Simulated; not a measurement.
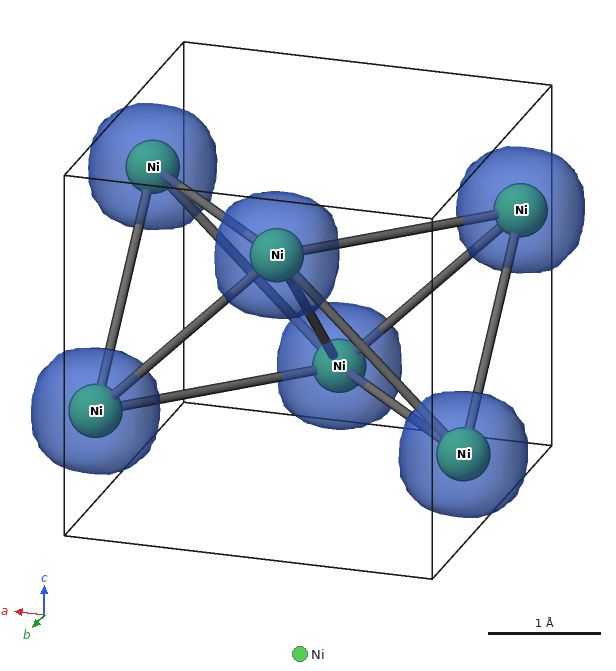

The picture shows: Ni. Isosurface of the spin density at +0.2 e/Å³ (blue), seen at an oblique angle. Sticks mark near contacts.

Space group Cmcm; not relaxed (largest force 0.4 eV/Å); spin-polarised.

Level of theory: DFT PBEsol, scalar-relativistic, plane waves, PAW.

The density is the valence pseudo-density of a PAW calculation; it isn't the true density close to the nuclei.

> Which atoms carry the moments, and with what signs?

The largest spin moments sit on Ni: +0.7 μB (×4) in one cell of 4 atoms: parallel main moments (a ferromagnetic arrangement) in this solution. The cell of the calculation (2 atoms) carries 1.2 μB of net spin moment.

Run time: the PBEsol single point behind this (2 atoms in its input) needed 25 s of wall time on 2 threads of AMD EPYC 9R45 (Zen 5), with a peak memory of 1.4 GiB. The host was shared with other jobs. The program was a development build.
